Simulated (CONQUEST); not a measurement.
# Run report: C, single-point calculation at one volume of an equation of state

The run: single-point calculation at one volume of an equation of state of C (P6₃/mmc, 8 atoms in the cell). Method and program: Kohn-Sham DFT of a periodic cell, PBE, PseudoDojo NC PBE, no spin polarisation (CONQUEST 1.3).

The structure derives from an entry of the Crystallography Open Database. It belongs to a series of runs on one base structure; here: volume scaled by 1.06.

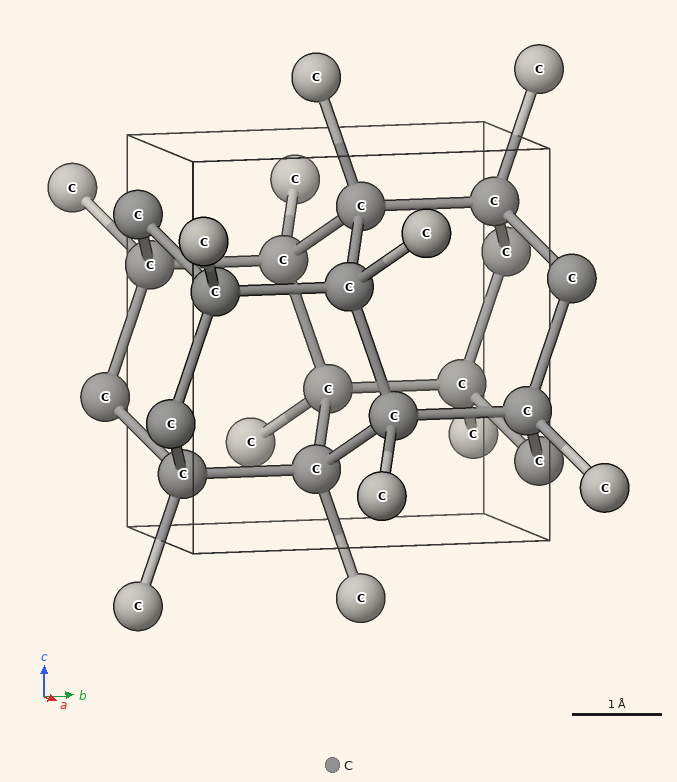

*The input geometry (ball-and-stick view of the cell of the calculation, seen slightly off an axis; neighbours outside the cell are drawn fainter).*

Near neighbours in the crystal (not all of them lie inside the picture): C has 4 C at 1.57 Å.

## Results in brief

- outcome: converged
- space group (tolerance 0.01 Å): P6₃/mmc (194)
- electrons treated: 32
- free energy: −1307.1560 eV
- Fermi energy: −3.739 eV
- gap on the k-point mesh: 4.65 eV
- pressure: −9.81 GPa
- largest force (length of the vector): 0.108 eV/Å
- hardware: 1 thread of Intel Xeon @ 2.50GHz (Skylake/Cascade Lake), 64 GiB of memory available, shared host
- wall time: 97 s
- peak memory: 0.45 GiB

Points of doubt noted for this run: small atomic basis.

## Input file
```
IO.Title C
IO.Coordinates coords.dat
IO.FractionalAtomicCoords T
IO.Iprint 2
IO.Iprint_init 1
General.NumberOfSpecies 1
General.PseudopotentialType hamann
AtomMove.TypeOfRun static
AtomMove.FullStress T
Grid.PointsAlongX 24
Grid.PointsAlongY 40
Grid.PointsAlongZ 48
DM.SolutionMethod diagon
Diag.MPMesh T
Diag.GammaCentred T
Diag.MPMeshX 10
Diag.MPMeshY 7
Diag.MPMeshZ 6
Diag.kT 0.00183747
minE.SCTolerance 1e-6
SC.MaxIters 100
IO.AtomChargeOutput T
%block ChemicalSpeciesLabel
1 12.010 C
%endblock
```

Run as:
```bash
OMP_NUM_THREADS=1 Conquest
```

## Output
```
Simulation cell dimensions:     4.8596 a0 x     7.9357 a0 x     8.4170 a0

      Atomic coordinates (a0)
         Atom         X         Y         Z  Species
            1    0.0000    7.4397    2.8057        1
            2    2.4298    7.4397    7.0142        1
            3    0.0000    3.4719    5.6113        1
            4    2.4298    3.4719    1.4028        1
            5    0.0000    4.4638    2.8057        1
            6    2.4298    4.4638    7.0142        1
            7    0.0000    0.4960    5.6113        1
            8    2.4298    0.4960    1.4028        1

         Monkhorst-Pack mesh:  10 x   7 x   6 gamma-centred
        This calculation includes non-local pseudopotentials,
         with a maximum core radius of      6.24713685

    Job title: C
    Job to be run: static calculation

    Ground state search:
      Support functions represented with PAO basis
      1:1 PAO to SF mapping
      Non-spin-polarised electrons
      Solving for the K matrix using diagonalisation
      Using Fermi-Dirac smearing

    Integration grid size:     24 x   40 x   48

    Integration grid spacing:  0.202 a0 x 0.198 a0 x 0.175 a0

    Number of species:  1
    --------------------------------------------------------
    |   #  mass (au)  Charge (e)  SF Rad (a0)  NSF  Label  |
    --------------------------------------------------------
    |   1     12.010       4.000        6.479    8  C      |
    --------------------------------------------------------
          SCF tolerance:                 0.00000100
          SCF iterations:               100

    The functional used will be GGA PBE96

           radial cut-off to be used is taken to be max PAO cut-off radius for this species:    6.247137

           greatest ang. mom. for making density from PAOs:  1
    Minimum blocs/proc is      720. Maximum blocs/proc is      720
    set_atom_dens: In set_atomic_density, electrons :      32.000000000000
 matrix_size & matrix_size_padH =           64          64

    Screened ion int: energy:     -30.463283386466 Ha

    new_SC_potl: Starting.  Tolerance:  0.10000E-05

    PulayMixSC: Starting Pulay mixing, A_up =  0.500 A_dn =  0.500
    PulayMixSC: Spin non-polarised calculation.
          Harris-Foulkes Energy            :       -48.095449929267502 Ha
          (TS=0 as O(N) or entropic contribution is negligible)
          DFT Total Energy                 :       -48.023898780568850 Ha
          Total number of electrons        :        32.000000000001116
    PulayMixSC: Pulay iteration     1 residual:              0.61638E-02
          Harris-Foulkes Energy            :       -48.044177795906990 Ha
          (TS=0 as O(N) or entropic contribution is negligible)
          DFT Total Energy                 :       -48.035433159796227 Ha
          Total number of electrons        :        32.000003780839855
    PulayMixSC: Pulay iteration     2 residual:              0.25491E-02
          Harris-Foulkes Energy            :       -48.037084932904662 Ha
          (TS=0 as O(N) or entropic contribution is negligible)
          DFT Total Energy                 :       -48.037096310786055 Ha
          Total number of electrons        :        32.000005390488958
    PulayMixSC: Pulay iteration     3 residual:              0.28474E-03
          Harris-Foulkes Energy            :       -48.037100288489327 Ha
          (TS=0 as O(N) or entropic contribution is negligible)
          DFT Total Energy                 :       -48.037098433029790 Ha
          Total number of electrons        :        32.000004543607531
    PulayMixSC: Pulay iteration     4 residual:              0.29659E-04
          Harris-Foulkes Energy            :       -48.037098831405117 Ha
          (TS=0 as O(N) or entropic contribution is negligible)
          DFT Total Energy                 :       -48.037098751818924 Ha
          Total number of electrons        :        32.000004414712777
    PulayMixSC: Pulay iteration     5 residual:              0.59322E-05
          Harris-Foulkes Energy            :       -48.037098767138900 Ha
          (TS=0 as O(N) or entropic contribution is negligible)
          DFT Total Energy                 :       -48.037098766199541 Ha
          Total number of electrons        :        32.000004408799555
    PulayMixSC: Pulay iteration     6 residual:              0.48164E-06
    PulayMixSC: Reached SCF tolerance of  0.48164E-06 after      6 iterations
      | Number of electrons      =        32.000004
      |* band energy as 2Tr[K.H] =       -18.072317423628924 Ha
      |  screened ion-ion energy =       -30.463283386465704 Ha
      |  Ha correction           =        -1.158501558904697 Ha
      |  XC correction           =         1.656983620403058 Ha
      |* Harris-Foulkes energy   =       -48.037098767138900 Ha
      |* DFT total energy        =       -48.037098766199541 Ha
      |  estimated accuracy      =        -0.000000000939359 Ha

    force: Forces on atoms (Ha/a0)
    force:  Atom   X              Y              Z
    force:     1  -0.0000000000  -0.0020996315  -0.0000516945
    force:     2  -0.0000000000  -0.0020996315  -0.0000516945
    force:     3  -0.0000000000  -0.0020996315   0.0000516945
    force:     4   0.0000000000  -0.0020996315   0.0000516945
    force:     5  -0.0000000000   0.0020996315  -0.0000516945
    force:     6   0.0000000000   0.0020996315  -0.0000516945
    force:     7  -0.0000000000   0.0020996315   0.0000516945
    force:     8  -0.0000000000   0.0020996315   0.0000516945

    force: Maximum force :        0.00209963(Ha/a0) on atom         7 in y direction
    force: Force Residual:        0.00210027 Ha/a0
    force: Total stress:         17.59909360     0.00000000     0.00000000 GPa
                             0.00000000    -6.19236507     0.00000000
                             0.00000000     0.00000000    18.03190111
    force: Average pressure:     -9.81287655 GPa

    force: Finished force
    get_E_and_F: Change in energy during last step of electronic optimisation:  0.64266E-07

    BIBLIOGRAPHY: Please consider citing the following references in the conquest.bib file

    CONQUEST:         Bowler2002pt, Miyazaki2004, Nakata2020
    Basis:            Bowler2019
    DM:               Bowler:2006xr
    Pseudopotentials: Hamann2013, Bowler2019
    XC functional:    Perdew1996
```

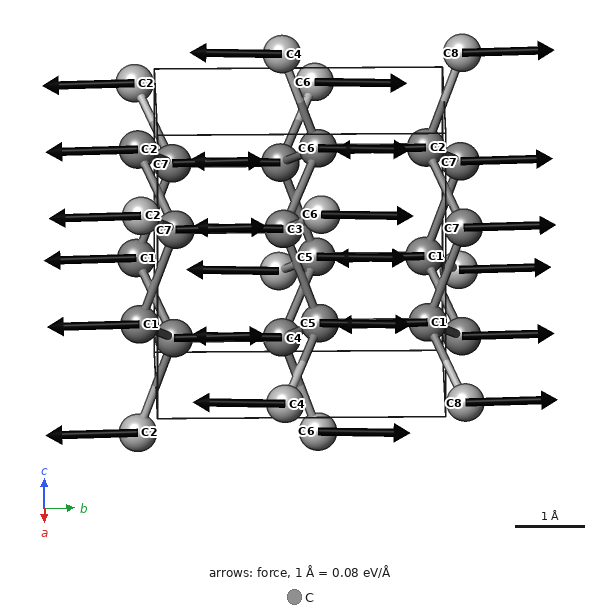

*Forces on the atoms as black arrows (ball-and-stick view of the cell of the calculation, seen at an oblique angle; neighbours outside the cell are drawn fainter; atoms are numbered from 1 in the order of the input).*

The largest act on all 8 C atoms (0.11 eV/Å). The geometry is not a stationary point of this energy.
